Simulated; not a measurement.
# A series of single points on ZnCu

System: ZnCu (2 atoms in the cell).
Method: DFT PBEsol, scalar-relativistic, plane waves, PAW, no spin polarisation.

The 5 runs differ only in the geometry, by a strain of the cell at fixed fractional positions. Against run 3, the strain is εxx = η and εyy = η. The structure derives from an entry of the Crystallography Open Database.

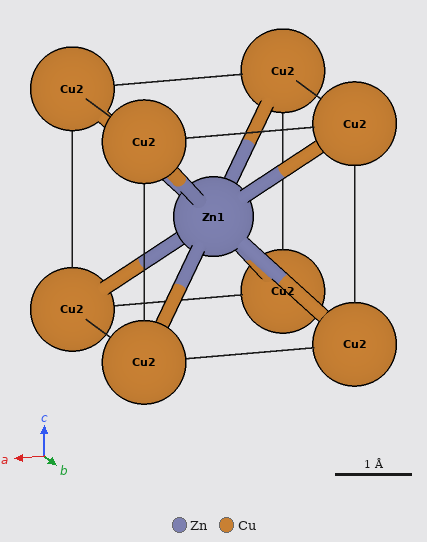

Figure 1. The structure of run 3 (ball-and-stick view of the cell of the calculation, seen at an oblique angle; atoms are numbered from 1 in the order of the input). An atom can appear more than once, as a periodic image.

### Input of run 3
```yaml
crystal:
  lattice:
    - [2.945, 0.0, 0.0]
    - [0.0, 2.945, 0.0]
    - [0.0, 0.0, 3.018625]
  atoms:
    - { symbol: Zn, position: [0.5, 0.5, 0.5] }
    - { symbol: Cu, position: [0.0, 0.0, 0.0] }
basis:
  ecutwfc: 420
kpoints:
  mp_grid: { grid: [16, 16, 16] }
hamiltonian:
  xc: pbesol
scf:
  occupations: { method: gaussian, width: 0.15 }
output:
  forces: true
  stress: true
  eigenvalues: true
```

Command:
```bash
dft run input.yaml --threads 1 --pin off --max-ram 2560MiB --backend cpu --events-out ev --progress --plain --runs-dir out
```

Lattice vectors (Å) and fractional positions of run 3:
```
   2.945000    0.000000    0.000000
   0.000000    2.945000    0.000000
   0.000000    0.000000    3.018625
Zn  0.500000  0.500000  0.500000
Cu  0.000000  0.000000  0.000000
```

Run 2 differs from it as follows:
```diff
-    - [2.945, 0.0, 0.0]
-    - [0.0, 2.945, 0.0]
+    - [2.871375, 0.0, 0.0]
+    - [0.0, 2.871375, 0.0]
```

### Results, with one run withheld

```tsv
run	strain parameter η (%)	free energy per atom, from the lowest run given (meV)	pressure (GPa)
1	−5.0000	0.00	6.13
2	−2.5000	?	?
3	0.0000	9.51	−7.31
4	2.5000	49.12	−11.58
5	5.0000	105.06	−14.68
```

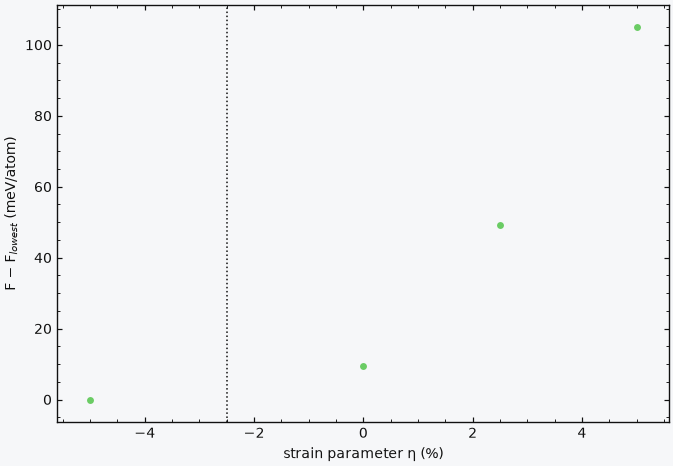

Figure 2. Free energy per atom of the runs given; the dotted line marks run 2.

Estimate the energy of run 2 from the others.

A quadratic polynomial in the coordinate, fitted to the 4 runs given, misses them by at most 1.51 meV per atom. With x = η − 0.6250, it reads F = 17.911 + 12.685 x + 1.6831 x² (meV per atom). At run 2 it gives −5.29 meV per atom, and the run itself gives −8.76. The fit has its minimum at η = −3.1433 %. The fit misses that run by 3.47 meV per atom.

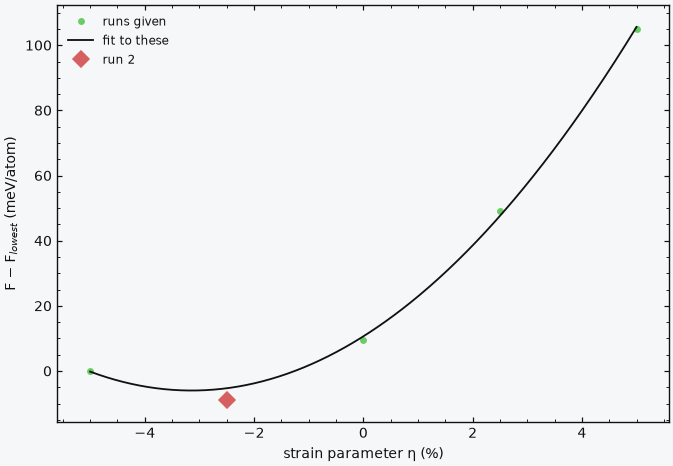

Figure 3. The fit and the withheld run.

### Output, shortened to warnings, some set-up lines, iterations and results (run 2)
```
Basis set: ecut = 420 eV, 471 PW (Γ), exchange–correlation on 40×40×48 points (8 copies of the dense FFT grid, shifted against one another)
Symmetry: 16 space group operations
k-points: 405 of 4096
Initial density: superposition of atomic densities (neutral atoms: chi_scale 0, normalization atom), corrected by the library's trained network
[...]
SCF iter   1: F=—  HF=-9869.888606 eV  |F-HF|=—  |Δ(HF+E_count)|=         —  Δρ=1.39e-2  dr2=2.58e-2  ethr=1.77e-3  ⟨swp⟩=5.0  Hψ=33972  notcnv=0
SCF iter   2: F=—  HF=-9869.883585 eV  |F-HF|=—  |Δ(HF+E_count)|=   5.02e-3  Δρ=2.85e-3  dr2=1.32e-3  ethr=8.34e-5  ⟨swp⟩=2.1  Hψ=14227  notcnv=0
SCF iter   3: F=—  HF=-9869.883263 eV  |F-HF|=—  |Δ(HF+E_count)|=   3.21e-4  Δρ=1.00e-3  dr2=1.42e-4  ethr=4.24e-6  ⟨swp⟩=1.1  Hψ=8167  notcnv=0
SCF iter   4: F=—  HF=-9869.883214 eV  |F-HF|=—  |Δ(HF+E_count)|=   4.90e-5  Δρ=1.65e-4  dr2=3.51e-6  ethr=4.59e-7  ⟨swp⟩=2.4  Hψ=12527  notcnv=0
SCF iter   5: F=—  HF=-9869.883199 eV  |F-HF|=—  |Δ(HF+E_count)|=   1.52e-5  Δρ=4.80e-5  dr2=2.72e-7  ethr=1.13e-8  ⟨swp⟩=2.0  Hψ=12553  notcnv=0
SCF iter   6: F=-9869.883199 eV  HF=-9869.883199 eV  |F-HF|=4.33e-9  |Δ(HF+E_count)|=   2.28e-7  Δρ=8.62e-6  dr2=5.60e-9  ethr=3.23e-10  ⟨swp⟩=6.1  Hψ=37288  notcnv=0
SCF 1 converged in 6 iterations: F = -9869.883199 eV  dr2 = 5.60e-9
SCF converged after 6 iterations
Free energy (F): -9869.883199 eV
Harris-Foulkes:  -9869.883199 eV  (|F-HF|=4.33e-9)
Internal energy: -9869.877098 eV  (E = F + TS)
E sigma→0 (E₀):  -9869.880149 eV
Entropy (-TS):   -0.006101 eV (-3.050 meV/atom)
Fermi energy:    14.838863 eV
--- Per-component energies (eV) ---
  E_band       = -308.576101
  E_kinetic    = 432.568265
  E_local      = -5729.706829  (includes V_loc(G=0)·N_el)
  E_nonlocal   = 1003.808915
  E_hartree    = 2497.840090
  E_xc         = -226.202495
  E_vxc        = -169.838886  (∫ρ·V_xc dr)
  E_paw        = -3414.484255  (= ΣΔE_a)
  E_vpaw       = -841.090545  (= ΣTr[D̂ρ^β])
  E_aug_tail   = -0.000091  (compensation charges beyond the density's cutoff)
  E_ewald      = -4434.704256
  E_core_change = 1.003557  (= ΣΔE_core)
  E_smearing   = -0.006101  (= −TS)
  E_closure    = -0.000000  (closes the sum)
  Σ components = -9869.883199   (vs F -9869.883199, Δ=0.00e0)
--- Forces (eV/Å), atoms counted from 1 ---
  atom   1  Zn     0.00000000     0.00000000     0.00000000
  atom   2  Cu    -0.00000000     0.00000000     0.00000000
  max |Σ_I F_I| component: 2.50e-29 eV/Å
--- Stress (GPa, compression-positive) ---
       -1.416720       0.000000       0.000000
        0.000000      -1.416720       0.000000
        0.000000       0.000000      -1.776417
  P = ⅓ Tr σ = -1.5366 GPa (-15.366 kbar)
```

Timing: 5 timed runs behind this (PBEsol single point; inputs of 2 atoms) took 4.3 to 10 s of wall time each (median 9 s), on one thread of Arm Neoverse V2. The hosts were shared, so the times are rough. The program was a development build.
